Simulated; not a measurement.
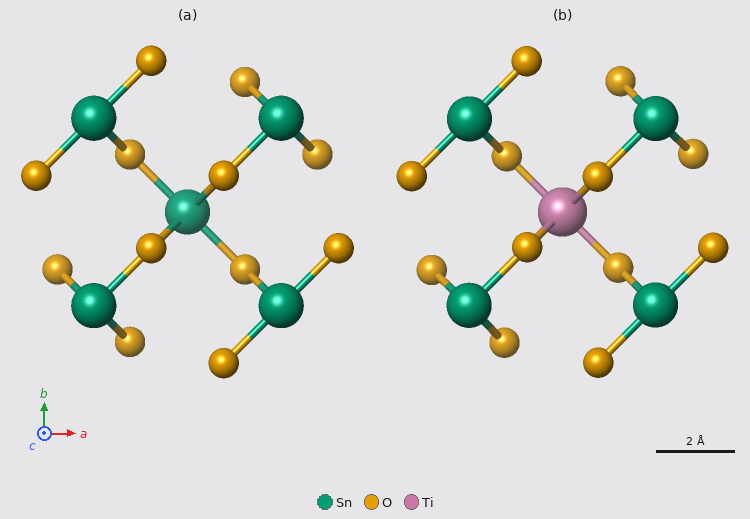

Left: perfect SnO$_{2}$. Right: the same region with one point defect, after relaxing the atoms in a supercell of 48 sites. Style: ball-and-stick. Shown: the atoms within 4.6 Å of one point, in a slice 3.4 Å thick across the line of sight, along the c axis.

Level of theory: DFT PBE, scalar-relativistic, plane waves, PAW. Set-up: plane-wave cutoff 420 eV; k-point mesh 2 × 2 × 2; occupations gaussian; smearing width 0.01 eV; mesh shifted by (0.5, 0.5, 0.5); collinear spin. The cell is small and the k-mesh coarse, so the numbers are rough. The axes drawn are those of the host's conventional cell.

Which defect is it?

A tin atom is replaced by titanium.

The charge state of the cell is 0.

What does the relaxation do around it?

In the host the Sn atom has 6 O at 2.09 Å; the Ti atom ends with 6 O at 2.00 to 2.03 Å. Of the host's atoms, an oxygen atom moves furthest from its site, by 0.09 Å. The cell ends without a net magnetic moment. Relaxing the atoms from the host's sites lowers the energy by 0.37 eV. At a tolerance of 0.02 Å the relaxed supercell has space group Fmmm.

Wall-clock times with 48 atoms in the input, where recorded: PBE single point, 5.1 s; PBE relaxation, 1.9 min. They ran on 4 threads of Intel Xeon 6975P-C (Granite Rapids). The times give a sense of scale, and aren't a controlled comparison. The machines were shared, so the times are rough. The program was a development build.
